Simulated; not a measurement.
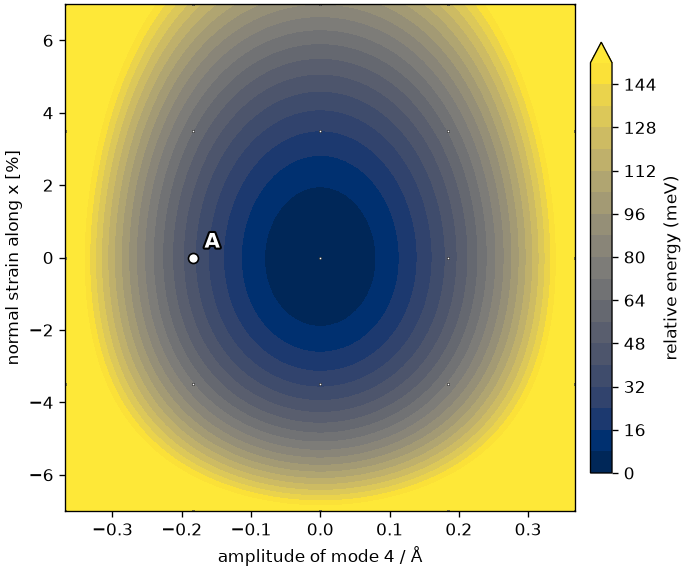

Au (P6_3/mmc, No. 194; 2 atoms in the cell). The energy is mapped over a normal mode and a strain (zone-centre modes of the 2-atom cell of this scan) (x along [1 0 0], y along [1 2 0], z along [0 0 1] of the conventional cell). First axis: amplitude of mode 4 (39 cm⁻¹), largest displacement in the unstrained cell. Second axis: normal strain along x. Nothing is relaxed (the pattern is fixed in fractional coordinates). Grid: 5 × 5 points; 15 points were computed and 10 follow by symmetry. Points are written as (first, second). Energies are in meV per cell, from the lowest grid point. The calculation used DFT PBEsol, scalar-relativistic, plane waves, PAW. Settings: cutoff 420 eV, k-mesh 18×18×10 in the order of the run's cell vectors, gaussian smearing 0.15 eV, no spin polarisation.

In the figure: filled contours, dots at the grid points, one colour for all values above the top of the scale, the point A. Between grid points the surface is interpolated.

Is A at rest? If not, where is it pushed?

A, at (−0.184 Å, 0.0 %), is not a stationary point. The computed force is 490 meV for each Å towards larger values of the first coordinate and nearly zero along normal strain along x.

Run time: the run behind this (2 atoms in its input) needed 5.7 min (wall time) on one thread of Arm Neoverse V2. Command: `dft run input.yaml --threads 1 --pin off --max-ram 2048MiB --backend cpu --events-out ev --progress --plain --runs-dir out`. The host was shared, so the time is rough. The program was a development build.
